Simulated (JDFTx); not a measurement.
System: RbAu, space group Pm-3m (No. 221).

The given structure:
```cif
data_structure
_symmetry_space_group_name_H-M 'P 1'
_symmetry_Int_Tables_number 1
_cell_length_a 4.0980
_cell_length_b 4.0980
_cell_length_c 4.0980
_cell_angle_alpha 90.000
_cell_angle_beta 90.000
_cell_angle_gamma 90.000
_cell_volume 68.82
loop_
_atom_site_label
_atom_site_type_symbol
_atom_site_fract_x
_atom_site_fract_y
_atom_site_fract_z
_atom_site_occupancy
Au1 Au 0.00000 0.00000 0.00000 1
Rb1 Rb 0.50000 0.50000 0.50000 1
```

Computed with JDFTx 1.7.0 (patched build): plane-wave DFT, no spin polarisation; energies at scaled volumes of the given cell, shape and fractions fixed, counted from the fit's minimum, third-order Birch-Murnaghan fit. Level: PBEsol.

k mesh 7×7×7; occupations Fermi–Dirac; smearing width 0.05 eV; potentials PseudoDojo SR PBEsol 0.4.1 standard; wave cutoff 1034 eV; density cutoff 8272 eV.

Describe the result: the energy against volume. The volume takes the values 32.35, 33.03, 33.72, 34.41, 35.10, 35.79, 36.47 Å³/atom.

A third-order Birch–Murnaghan fit gives V0 = 32.52 Å³/atom, B0 = 16.3 GPa and B′ = 5.0. The energy rises from 0.05 meV/atom at volume 32.35 Å³/atom to 19.43 meV/atom at 36.47 Å³/atom.

```
volume (Å³/atom)  energy (meV/atom)
           32.35               0.05
           33.03               0.41
           33.72               2.11
           34.41               5.00
           35.10               8.93
           35.79              13.78
           36.47              19.43
```

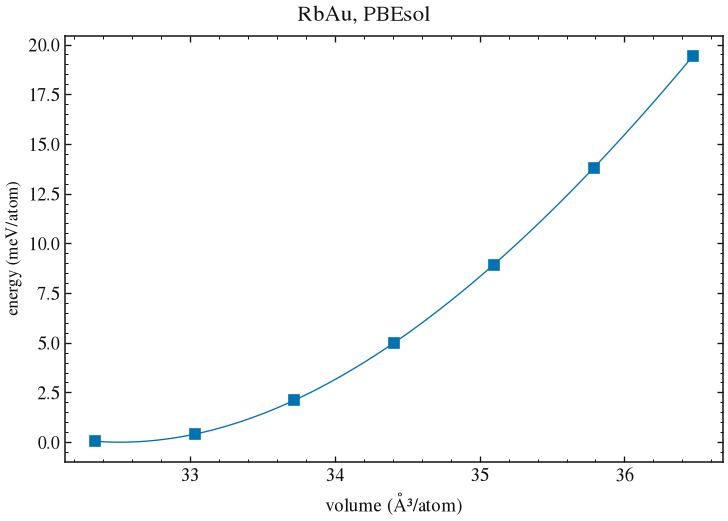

Note: spin-orbit coupling left out, heavy elements.
